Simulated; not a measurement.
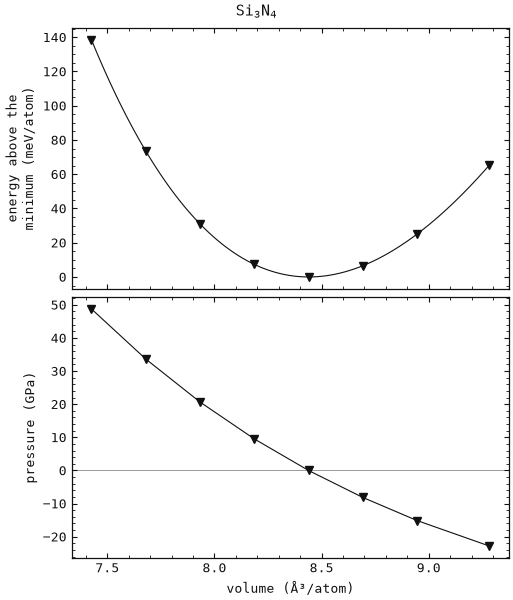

The plot gives the computed energy above the minimum and pressure against volume for Si₃N₄, space group Fd-3m (No. 227).

Cell as given: a = 5.508 Å, b = 5.508 Å, c = 5.508 Å, α = 60.00°, β = 60.00°, γ = 60.00°; 14 atoms.

Calculation: third-order Birch-Murnaghan fit to density functional energies at scaled volumes of the given relaxed cell, shape and atoms relaxed at each volume (as far as symmetry leaves them free); energies count from the fitted minimum; plane waves with PAW datasets, Γ-centred k mesh. Level: PBE, no spin polarisation.

wave cutoff 420 eV; k mesh 6×6×6; occupations Gaussian; smearing width 0.02 eV.

Question: What equilibrium volume and bulk modulus follow from the curve?

Answer: A third-order Birch–Murnaghan fit gives V0 = 8.44 Å³/atom, B0 = 293 GPa and B′ = 4.1.

Question: What does the pressure do across the range?

Answer: It falls from 48.75 GPa at volume 7.426 Å³/atom to −22.82 GPa at 9.283 Å³/atom, and changes sign near 8.44 Å³/atom.

The computed values:

```json
{"volume (Å³/atom)": "7.426", "energy above the minimum (meV/atom)": "138.3", "pressure (GPa)": "48.75"}
{"volume (Å³/atom)": "7.680", "energy above the minimum (meV/atom)": "73.5", "pressure (GPa)": "33.61"}
{"volume (Å³/atom)": "7.933", "energy above the minimum (meV/atom)": "30.9", "pressure (GPa)": "20.64"}
{"volume (Å³/atom)": "8.186", "energy above the minimum (meV/atom)": "7.3", "pressure (GPa)": "9.52"}
{"volume (Å³/atom)": "8.439", "energy above the minimum (meV/atom)": "0.0", "pressure (GPa)": "0.00"}
{"volume (Å³/atom)": "8.692", "energy above the minimum (meV/atom)": "6.6", "pressure (GPa)": "-8.14"}
{"volume (Å³/atom)": "8.945", "energy above the minimum (meV/atom)": "25.1", "pressure (GPa)": "-15.11"}
{"volume (Å³/atom)": "9.283", "energy above the minimum (meV/atom)": "65.3", "pressure (GPa)": "-22.82"}
```

Wall time of the runs with 14 atoms in the input, where recorded: PBE relaxation (7 runs), 11 to 14 s each; PBE cell relaxation, 16 s. They ran on 4 threads of Intel Xeon at 2.5 GHz (Skylake/Cascade Lake). Launch command: `dft run input.yaml --threads 4 --pin off --max-ram 10240MiB --backend cpu --events-out ev --progress --plain --runs-dir out`. The times give a sense of scale, and aren't a controlled comparison. The hosts were shared, and the program was a development build.
